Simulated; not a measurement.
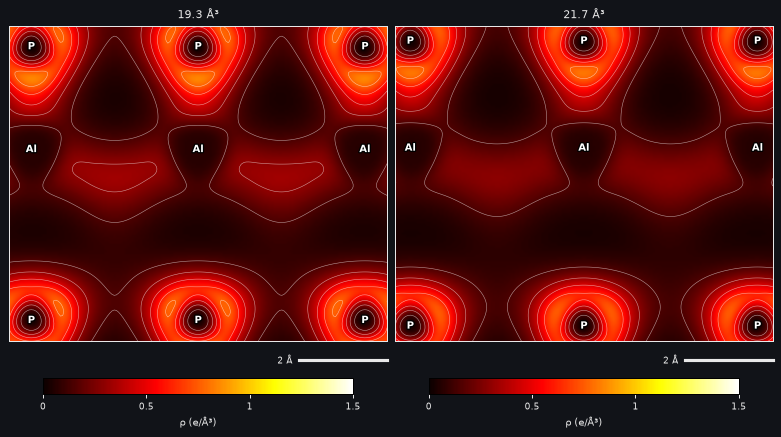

AlP. The valence electron density of cells scaled evenly to different volumes (given per atom above each panel), on the (100) plane of each (indices in the axes of the cell below), at one length scale and on one colour scale.

A structure from a database of computed crystals, not necessarily the ambient phase.

Method: Kohn-Sham DFT of a periodic cell, PBE, built-in PAW.

Core electrons are frozen (PAW), and the valence fields are smoothed inside the atomic spheres.

The largest cell:

```yaml
crystal:
  lattice:
    - [3.93926, 0.00000, 0.00000]
    - [-1.96963, 3.41150, 0.00000]
    - [0.00000, 0.00000, 6.46582]
  atoms:
    - { symbol: P, position: [0.66667, 0.33333, 0.87493] }
    - { symbol: P, position: [0.33333, 0.66667, 0.37493] }
    - { symbol: Al, position: [0.66667, 0.33333, 0.50007] }
    - { symbol: Al, position: [0.33333, 0.66667, 0.00007] }
```

| volume (Å³/atom) | Al–P contact in the plane (Å) | ρ at its midpoint (e/Å³) | pressure (GPa) | gap on the mesh (eV) | 
| --- | --- | --- | --- | --- |
| 19.26 | 2.329 | 0.544 | 7.9 | 1.88 | 
| 20.08 | 2.361 | ? | ? | ? | 
| 21.72 | 2.424 | 0.479 | −3.0 | 1.99 | 

Estimate the missing row, and compare with the calculation.

Over the known rows ln ρ falls by 1.34 per Å of Al–P distance (the line through the two), which gives 0.521 e/Å³ at 2.361 Å; the calculation gives 0.521 e/Å³. For the pressure, a straight line in volume between the neighbouring rows gives 4.3 GPa; the calculation gives 3.5, lower because pressure rises ever faster on compression. For the gap on the mesh, a straight line in volume between the neighbouring rows gives 1.92 eV; the calculation gives 1.93.

Run times: 3 timed runs behind this (PBE single point; inputs of 4 atoms) took 2.2 to 3.6 s of wall time each, on 2 threads of Intel Xeon at 2.7 GHz. Launch command: `dft run input.yaml --threads 2 --pin off --max-ram 5120MiB --backend cpu --events-out ev --progress --plain --runs-dir out`. The hosts were shared, so the times are rough. The program was a development build.
